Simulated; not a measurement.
System: a (110) slab cut from Si₂Mo (I4/mmm), unrelaxed, ended by Si₂Mo planes, 15 atoms in the cell.

```cif
data_structure
_symmetry_space_group_name_H-M 'P 1'
_symmetry_Int_Tables_number 1
_cell_length_a 4.5114
_cell_length_b 4.5146
_cell_length_c 24.0229
_cell_angle_alpha 90.000
_cell_angle_beta 90.000
_cell_angle_gamma 119.977
_cell_volume 423.83
loop_
_atom_site_label
_atom_site_type_symbol
_atom_site_fract_x
_atom_site_fract_y
_atom_site_fract_z
_atom_site_occupancy
Si1 Si 0.16494 0.32988 0.31220 1
Si2 Si 0.83506 0.67012 0.31220 1
Mo1 Mo 0.50000 0.00000 0.31220 1
Si3 Si 0.66494 0.32988 0.40610 1
Si4 Si 0.33506 0.67012 0.40610 1
Mo2 Mo 0.00000 0.00000 0.40610 1
Si5 Si 0.16494 0.32988 0.50000 1
Si6 Si 0.83506 0.67012 0.50000 1
Mo3 Mo 0.50000 0.00000 0.50000 1
Si7 Si 0.66494 0.32988 0.59390 1
Si8 Si 0.33506 0.67012 0.59390 1
Mo4 Mo 0.00000 0.00000 0.59390 1
Si9 Si 0.16494 0.32988 0.68780 1
Si10 Si 0.83506 0.67012 0.68780 1
Mo5 Mo 0.50000 0.00000 0.68780 1
```

Level of theory: DFT PBEsol, scalar-relativistic, plane waves, PAW, no spin polarisation, 9×9×1 k mesh, Gaussian smearing of 0.1 eV.

What does the potential across the slab give for the work function?

The work function is 4.19 eV, the same on both faces. The two vacuum levels agree, so the slab has no net dipole along its normal. The outermost atoms are 9.0 Å apart, which leaves 15.0 Å of vacuum in a cell 24.0 Å high.

The atoms aren't at rest in this cell (largest force 1.5 eV/Å), so the relaxed material can differ.

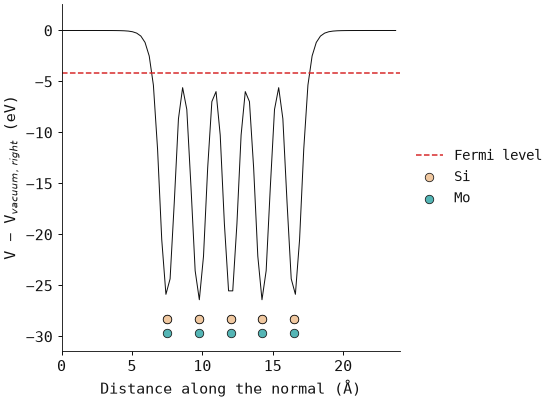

Plane-averaged electrostatic potential energy of an electron across the slab; circles at the bottom mark the heights of the atoms.

The PBEsol single point behind this (15 atoms in its input) took 25 s of wall time on 2 threads (processor not recorded). The program was a development build.
